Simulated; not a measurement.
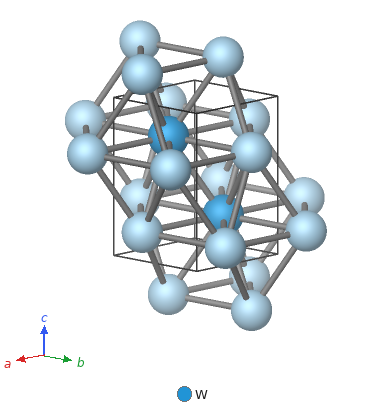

The figure gives a ball-and-stick picture of the atoms, viewed from a general direction. The parallelepiped is the conventional unit cell. Periodic images bonded to atoms of the box are shown as well, in fainter colours.

W, space group P6_3/mmc (No. 194), a = 2.94 Å, b = 2.94 Å, c = 5.24 Å, α = 90.00°, β = 90.00°, γ = 120.00°.

Electronic-structure method: DFT PBE, scalar-relativistic, plane waves, PAW. Parameters: wavefunction cutoff 420 eV, Brillouin-zone sampling on an 18×18×8 mesh, Gaussian smearing of 0.1 eV, no spin polarisation.

How large a gap does the method give, if there is one?

No gap: in this calculation bands cross the Fermi level.

What is the computed pressure?

The computed pressure is -33.9 GPa (stretched: it would shrink). The stress isn't hydrostatic: its largest component is 36.3 GPa in size.

Provenance: a structure listed in the Materials Project, with elements exchanged, so it need not be a known form of the compound. The cell was then strained or its atoms displaced on purpose. The program was used for an electronic-structure calculation on it.

At this level of theory the cell isn't at rest (stretched, at -34 GPa), so its distances can differ from those at equilibrium, the more so the softer the solid.

Timing: the PBE single point behind this (2 atoms in its input) took 12 s (wall time) on one thread (processor not recorded). Command: `dft run input.yaml --threads 1 --pin off --max-ram 1331MiB --backend cpu --events-out ev --progress --plain --runs-dir out`. The program was a development build.
